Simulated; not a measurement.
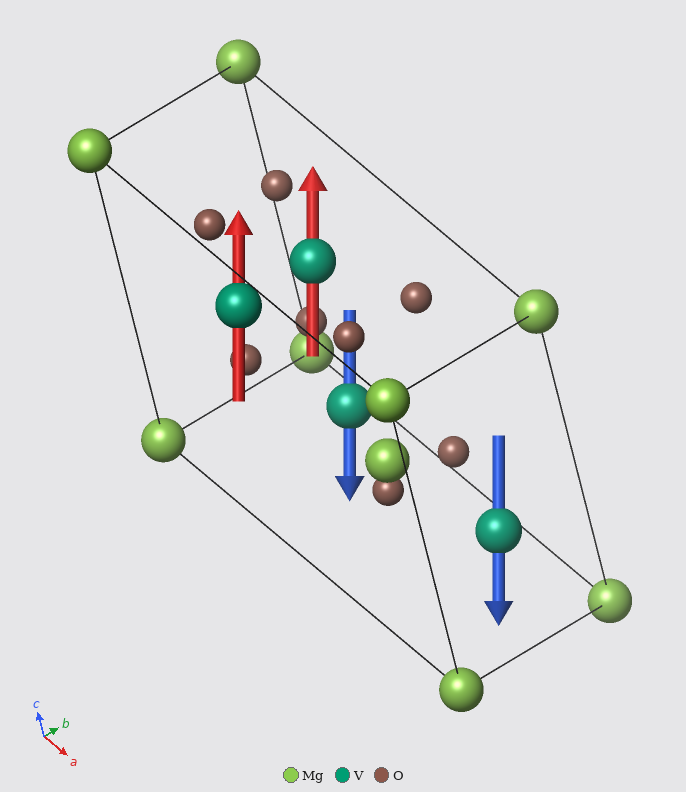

Drawn in the spheres-only manner and seen slightly off an axis. Lines trace the edges of the cell (the run's own, in a reduced setting). Arrows are the site magnetic moments above 0.25 μB (those induced on non-metal atoms are left out); longer means larger, and red and blue are up and down (without spin-orbit coupling the axis itself is arbitrary).

This is the lowest state found for MgV₂O₄. Setup: DFT, PAW plane waves, PBE+U; 420 eV cutoff, k-points about 0.26 Å⁻¹ apart, Fermi-Dirac smearing of 0.05 eV, U_eff = 3.33 eV on V d, collinear spins.

What do the arrows say about the order?

Answer. Antiferromagnetic (within this cell). Site moments: 2 V +1.5 to +1.6 μB and 2 V −1.5 to −1.6 μB. The net spin moment of the whole cell is 0.0 μB.

The structure was taken from a structure as deposited in the Crystallography Open Database, scaled to 96.1 % of the listed volume. Relaxation method: DFT, PAW plane waves, PBE+U.

Timing: the run behind this (14 atoms in its input) took 98 min of wall time on 2 threads of Arm Neoverse N1, with a peak memory of 1.5 GiB. The host was shared, and the program was a development build.
